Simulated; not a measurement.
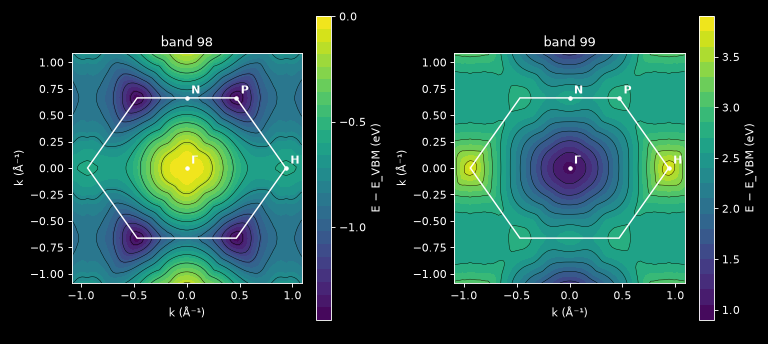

Two bands of Hf$_{3}$N$_{4}$ (space group I-43d, No. 220) over the plane through Γ, H and P: the highest mostly filled and the lowest mostly empty one.

Level of theory: DFT PBE, scalar-relativistic, plane waves, PAW; levels and slopes on a dense k mesh at the converged density. No spin polarisation. The levels come from a k mesh of 22×22×22 points. The geometry was not relaxed (residual pressure 7 GPa, largest force 0.3 eV/Å).

Give both levels and their distance at the named points.

Answer.
```csv
point,lower band (eV),upper band (eV),distance (eV)
Γ,0.00,1.00,1.00
H,−0.59,3.80,4.39
N,−0.88,2.62,3.51
```

Where are the band edges of the whole zone?

Answer. The valence band has one maximum at Γ, three bands meeting there, with masses of 0.24 and 1.74 mₑ among them, each the same along x, y and z; the conduction band has one minimum at Γ, two bands meeting there, with masses of 0.32 and 0.44 mₑ for the two bands, each the same along x, y and z. The gap is direct, 1.00 eV at this level of theory, which underestimates gaps and can reorder valleys that lie close.

Spin-orbit coupling, left out here, can change the gap, its kind, the place of the band edges and the masses, since the compound holds Hf.

Run time: the run behind this (14 atoms in its input) needed 6.5 min (wall time) on 4 threads of Arm Neoverse N1, with a peak memory of 2.4 GiB. The command was `dft run input.yaml --threads 4 --pin off --max-ram 9216MiB --backend cpu --events-out ev --progress --plain --runs-dir out`. The host was shared, so the time is rough. The program was a development build.
